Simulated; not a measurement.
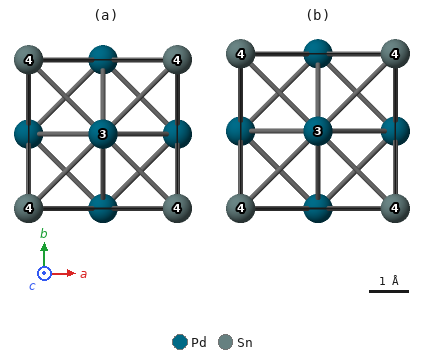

The structure of a crystal of SnPd₃ (a generated structure, set up in Pm-3m) (coarse preliminary run) before (left) and after (right) a relaxation, at one scale.

A ball-and-stick model of the cell of the calculation, seen along the c axis.

Case: Ge → Sn, Ni → Pd on all its sites, cell and atoms relaxed.

Theory: DFT PBE, scalar-relativistic, plane waves, PAW.

The input:
```yaml
crystal:
  lattice:
    - [3.8841499939, 0.0, 0.0]
    - [0.0, 3.8841499939, 0.0]
    - [0.0, 0.0, 3.8841499939]
  atoms:
    - { symbol: Pd, position: [0.5, 0.0, 0.5] }
    - { symbol: Pd, position: [0.0, 0.5, 0.5] }
    - { symbol: Pd, position: [0.5, 0.5, 0.0] }
    - { symbol: Sn, position: [0.0, 0.0, 0.0] }
basis:
  ecutwfc: 420
kpoints:
  mp_grid: { grid: [6, 6, 6] }
hamiltonian:
  xc: pbe
scf:
  occupations: { method: gaussian, width: 0.1 }
output:
  forces: true
  stress: true
  eigenvalues: true
relax:
  adjacent_minimum: "off"
  f_tol: 0.05
  max_steps: 60
  cell: { stress_tol: 0.5 }
```

Launched with:
```bash
dft run input.yaml --threads 1 --pin off --max-ram 2560MiB --backend cpu --events-out ev --progress --plain --runs-dir out
```

Summarise the run.

Answer. The energy falls by 0.489 eV per cell of the calculation in 3 accepted moves (4 points after the start). All forces vanish by symmetry, so only the cell relaxes. Pressure: 24.10 GPa at the start and 0.03 GPa at the end. At 1 point the geometry stayed and the basis and grid were re-selected for the new cell (energy shift of 4.0 meV per cell of the calculation at most each time). No atom moves by more than 0.005 Å relative to the cell. The drawn cell changes as follows: a = b = c 3.884 → 4.040 Å (+4.0 %); the volume changes by +12.5 %. Some distances before and after: Pd1–Pd2 2.747 → 2.857 Å, Pd1–Sn4 2.747 → 2.857 Å. The space group stays Pm-3m (No. 221). The run took 15 s on 1 thread of Intel(R) Xeon(R) Processor @ 2.70GHz, on a shared host, peak memory 0.39 GiB.
